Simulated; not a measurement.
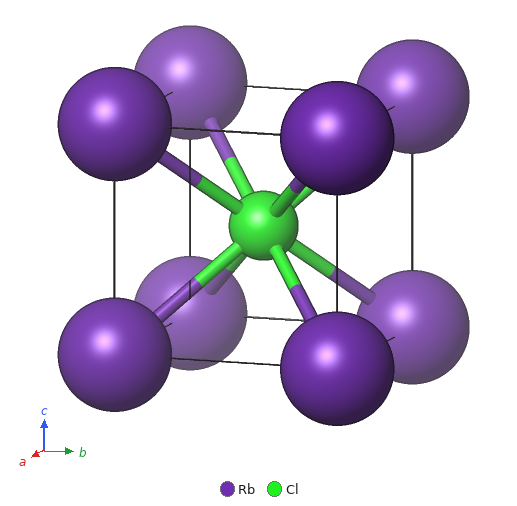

This ball-and-stick model is shown slightly off an axis. The conventional unit cell is drawn as a box.

The lattice constants are a = 3.25 Å, b = 3.25 Å, c = 3.25 Å, α = 90.00°, β = 90.00°, γ = 90.00°.

Q: Read off the composition.

A: RbCl. The cell holds 1 Rb, 1 Cl, counting shared atoms by their share.

Q: Which space group does it belong to?

A: Pm-3m (No. 221), with Rb on 1a and Cl on 1b.

Q: In how many dimensions do the bonds extend?

A: The bonds build a three-dimensional framework.

The initial geometry was a structure listed in the Materials Project. It was relaxed with DFT PBEsol, scalar-relativistic, plane waves, PAW under a constraint or pressure on the cell, so some stress remains.

At this level of theory the cell isn't at rest (compressed, at 42 GPa), so its distances can differ from those at equilibrium, the more so the softer the solid.

The PBEsol cell relaxation behind this (2 atoms in its input) took 3.8 s on one thread (processor not recorded). The program was a development build.
